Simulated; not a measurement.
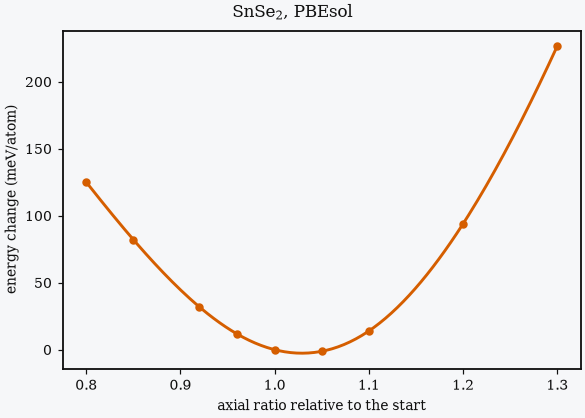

The figure shows the energy change against relative axial ratio for SnSe₂, space group P-3m1 (No. 164).

The given structure:
```yaml
crystal:
  lattice:
    - [3.81100, 0.00000, 0.00000]
    - [-1.90550, 3.30042, 0.00000]
    - [0.00000, 0.00000, 6.13700]
  atoms:
    - { symbol: Sn, position: [0.00000, 0.00000, 0.00000] }
    - { symbol: Se, position: [0.33333, 0.66667, 0.25000] }
    - { symbol: Se, position: [0.66667, 0.33333, 0.75000] }
```

Method: deformation of a crystal at fixed volume, lengths along the axis scaled against those across it, fractional coordinates fixed, by plane-wave density functional theory with PAW datasets, free energies less that of the undisturbed cell, pressure positive in compression; scalar-relativistic. Level: PBEsol, no spin polarisation.

wave cutoff 420 eV; k mesh 9×9×6; occupations Gaussian; smearing width 0.05 eV; k shift (0, 0, 0) (mesh steps); start as given; path axial; axis direction (0, 0, 1) (Cartesian unit vector).

From this curve and the settings, what does the calculation give for the pressure and gap on the k mesh at the same points?

The pressure rises from 1.067 GPa at relative axial ratio 0.80 to 3.314 GPa at 1.30. The gap on the k mesh is zero at relative axial ratio 0.80, 1.20 and 1.30 and open elsewhere, at most 0.623 eV at 1.00.

```csv
axial ratio relative to the start,pressure (GPa),gap on the k mesh (eV)
0.80,1.067,0.000
0.85,1.560,0.069
0.92,1.988,0.066
0.96,2.137,0.433
1.00,2.247,0.623
1.05,2.349,0.547
1.10,2.443,0.354
1.20,2.767,0.000
1.30,3.314,0.000
```

Limits of the calculation: gap closes along the scan on a mesh chosen for the insulator; odd k mesh can miss points on the zone edge; reference crystal is not relaxed; the atomic fractions, and in a volume scan the shape, are frozen while scaling, which makes layered, chain and framework solids too stiff.

Cost: 9 of the runs behind this (PBEsol single point; inputs of 3 atoms) took 5.1 to 6.5 s of wall time each (median 5.5 s), on one thread (processor not recorded). The program was a development build.
